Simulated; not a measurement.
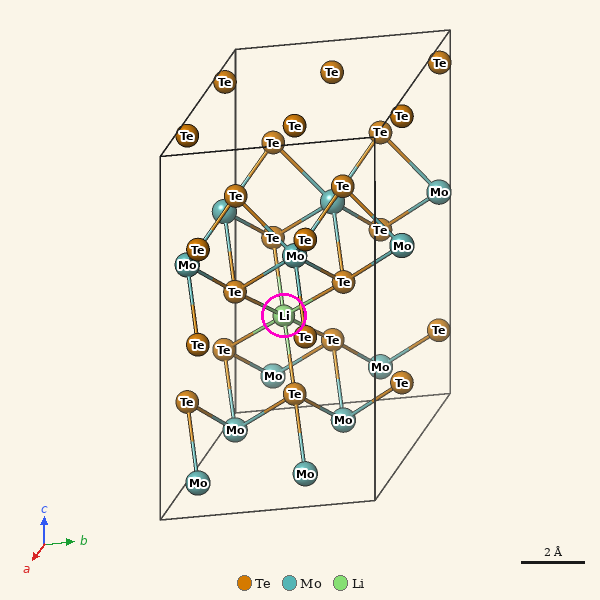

A ball-and-stick rendering, viewed from a general direction. One supercell is framed, with atoms on its boundary repeated. The host is Te₂Mo, in a cell of 24 sites, and the cell carries a charge of +1. A ring marks the defect's site.

> Spot the defect.

An interstitial lithium atom. It is bonded to six Te in a distorted octahedral arrangement at about 2.7 Å.

The atoms were relaxed in the host's cell with DFT PBE+D3(BJ), scalar-relativistic, plane waves, PAW.

The PBE+D3(BJ) relaxation behind this (25 atoms in its input) needed 1.7 min of wall time on 4 threads of Intel Xeon 6975P-C (Granite Rapids), with a peak memory of 2.9 GiB. The machine was shared, and the program was a development build.
